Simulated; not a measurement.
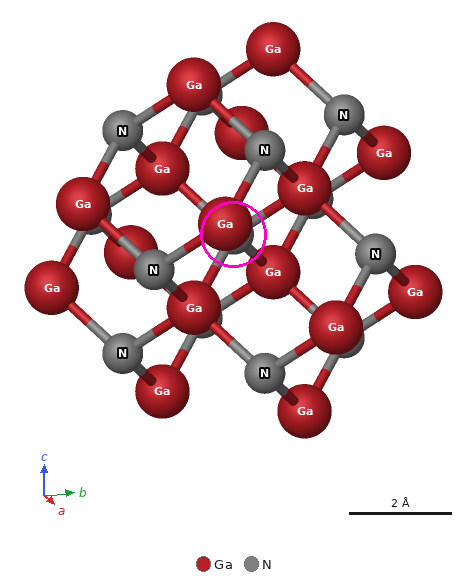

Perfect GaN. The picture is a ball-and-stick view of the atoms within 3.8 Å of one point, seen slightly off an axis.

Theory: DFT PBE, scalar-relativistic, plane waves, PAW. (plane-wave cutoff 420 eV; k-point mesh 1 × 1 × 1; occupations gaussian; smearing width 0.01 eV; no spin polarisation) The cell is small and the k-mesh coarse, so the numbers are rough. A uniform background neutralises the charged cell. The axes drawn are those of the host's conventional cell.

A nitrogen atom is replaced by carbon at the ringed place, in charge state −1. The supercell has 32 sites, and the atoms are relaxed at the host's cell.

Q: How do the neighbours respond?

A: In the host the N atom has 4 Ga at 1.97 Å; the C atom ends with 4 Ga at 1.94 Å. Of the host's atoms, a gallium atom moves furthest from its site, by 0.03 Å.

The relaxed defect, seen from the same direction:

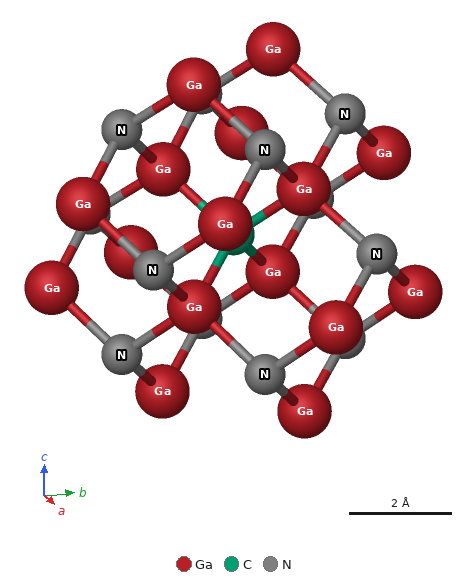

Wall-clock times with 32 atoms in the input, where recorded: PBE single point, 0.84 s; PBE relaxation, 3.5 s. They ran on 4 threads of Intel Xeon 6975P-C (Granite Rapids). Each time covers all that its run computed. The machines were shared with other jobs. The program was a development build.
